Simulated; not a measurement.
Here is a crystal structure:

```
Na Y Cl
1.0
     7.02359    0.00000    0.00000
    -3.51179    6.08260    0.00000
     0.00000    0.00000   18.58156
Na Y Cl
9 3 18
Direct
  0.00000 0.00000 0.19925
  0.33333 0.66667 0.16667
  0.66667 0.33333 0.13408
  0.66667 0.33333 0.53259
  0.00000 0.00000 0.50000
  0.33333 0.66667 0.46741
  0.33333 0.66667 0.86592
  0.66667 0.33333 0.83333
  0.00000 0.00000 0.80075
  0.00000 0.00000 0.00000
  0.66667 0.33333 0.33333
  0.33333 0.66667 0.66667
  0.02266 0.30865 0.08670
  0.28599 0.97734 0.08670
  0.69135 0.71401 0.08670
  0.97532 0.61933 0.24664
  0.38067 0.35599 0.24664
  0.64401 0.02468 0.24664
  0.68932 0.64199 0.42003
  0.95266 0.31068 0.42003
  0.35801 0.04734 0.42003
  0.64199 0.95266 0.57997
  0.04734 0.68932 0.57997
  0.31068 0.35801 0.57997
  0.35599 0.97532 0.75336
  0.61933 0.64401 0.75336
  0.02468 0.38067 0.75336
  0.30865 0.28599 0.91330
  0.71401 0.02266 0.91330
  0.97734 0.69135 0.91330
```

Before looking at a picture, describe the arrangement of atoms.

Answer. The structure is one of Na₃YCl₆. The space group is R-3 (No. 148); the lattice is rhombohedral (trigonal R). With Z = 3, the cell contains 9 Na, 3 Y, 18 Cl. About every Na there are six Cl at 2.74 to 2.96 Å. Around each Y lie six Cl in an octahedral arrangement at 2.64 Å. Each Cl atom is coordinated by three Na and one Y (2.74 to 2.96 Å to Na, 2.64 Å to Y). With all bonds counted the structure is a three-dimensional framework. Leaving out the bonds to Na, what remains is separate YCl6 groups.

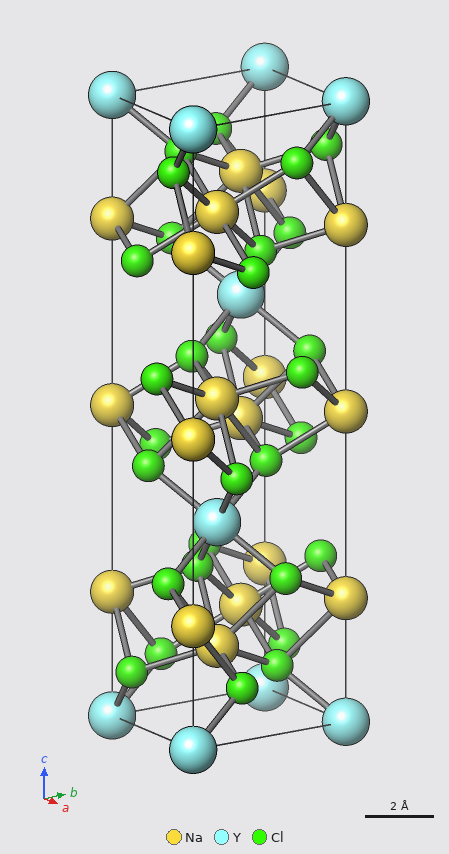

This ball-and-stick model is shown slightly off an axis. The conventional unit cell is outlined; an atom on or near a face, edge or corner is repeated at each equivalent position.

Provenance: a structure listed in the Materials Project. Earlier steps of the study may have refined or changed the cell and positions. A calculation with the program used it as input.

Cost: the PBE single point behind this (10 atoms in its input) took 16 s on 2 threads of Arm Neoverse V2, with a peak memory of 0.73 GiB. Command: `dft run input.yaml --threads 2 --pin off --max-ram 5120MiB --backend cpu --events-out ev --progress --plain --runs-dir out`. The host was shared, so the time is rough. The program was a development build.
